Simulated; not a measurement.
```
Mn
1.0
     2.45620    0.00000    0.00000
    -1.22810    2.12713    0.00000
     0.00000    0.00000    3.97501
Mn
2
Direct
  0.66667 0.33333 0.75000
  0.33333 0.66667 0.25000
```

Space group P6₃/mmc; a structure from a database of computed crystals, not necessarily the ambient phase; changed on purpose from its base cell (volume × 0.97, shape and atoms relaxed); computed pressure about 9 GPa in this cell; computed without spin polarisation.

Theory: DFT PBE, scalar-relativistic, plane waves, PAW.

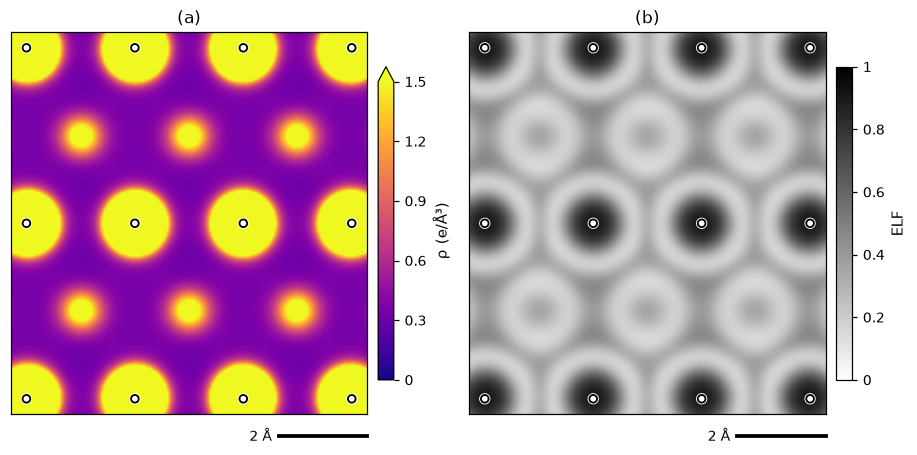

Mn. (a) valence pseudo-density; (b) ELF on the (100) plane of the conventional cell. Circles mark the nuclei in the plane (Mn).

### Describe what can be read from this map.

- The plane passes through Mn nuclei.
- Atoms just off the plane (Mn, 0.7 Å away) can leave unmarked features too.
- Mn–Mn (2.46 Å): the density is about 0.39 e/Å³ at the midpoint; the ELF is about 0.30 at the midpoint: no localised pair shows between them.
- Between the atoms the lowest density in this plane is 0.32 e/Å³.
- The features right at Mn lie inside the PAW spheres, where the map follows smoothed inner orbitals and isn't to be read closely.

### Metal or insulator at this level of theory?

It has no gap at the Fermi level in this calculation.

Run time: the PBE fixed-volume relaxation behind this (2 atoms in its input) took 15 s on one thread of Arm Neoverse V2. Command: `dft run input.yaml --threads 1 --pin off --max-ram 2560MiB --backend cpu --events-out ev --progress --plain --runs-dir out`. The host was shared, so the time is rough. The program was a development build.
